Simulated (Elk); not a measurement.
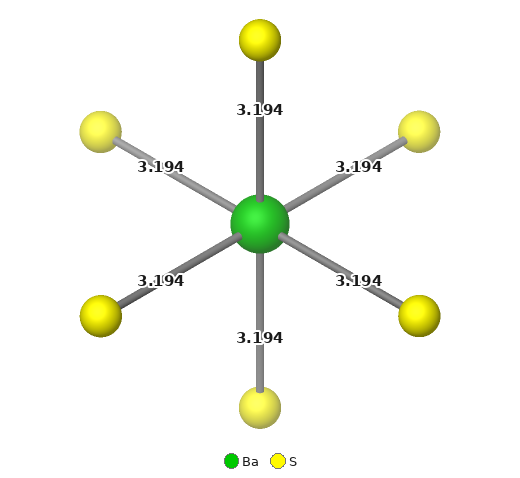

The surroundings of site Ba1 (at 0.000, 0.000, 0.000) in BaS in space group Fm-3m, with bond lengths in Å.

Source of the atomic positions: a calculation's input that goes back to an entry of the Crystallography Open Database (an earlier step may have relaxed or displaced it).

```
CELL_PARAMETERS angstrom
6.38750 0.00000 0.00000
0.00000 6.38750 0.00000
0.00000 0.00000 6.38750
ATOMIC_POSITIONS crystal
Ba 0.00000 0.00000 0.00000
S 0.50000 0.00000 0.00000
Ba 0.00000 0.50000 0.50000
S 0.50000 0.50000 0.50000
Ba 0.50000 0.00000 0.50000
S 0.00000 0.00000 0.50000
Ba 0.50000 0.50000 0.00000
S 0.00000 0.50000 0.00000
```

Bond valence s = exp((R0 − d)/b), R0 fitted to published crystal structures with b = 0.37 Å; R0 in Å: Ba2+–S 2.758.

Question: Calculate the bond-valence sum of Ba1 from the bonds drawn.

Answer: 6 × 0.308 = 1.85 v.u., against a formal valence of 2: underbonded (bonds long for this ion) by 0.15.

Question: And over the whole structure?

Answer:
| site | x, y, z | formal valence | bond-valence sum | difference |
| --- | --- | --- | --- | --- |
| Ba1 | 0.000, 0.000, 0.000 | +2 | 1.85 | -0.15 |
| S1 | 0.500, 0.000, 0.000 | −2 | 1.85 | -0.15 |

These sums include all anions within 5 Å. The global instability index (root mean square of the differences over all atoms) is 0.15 v.u.: moderate strain, common in real structures. The cell was not relaxed for this table, and a volume that is off by a few per cent shifts all sums together.

The calculation behind this (2 atoms in its input) took 31 s of wall time on one thread (processor not recorded).
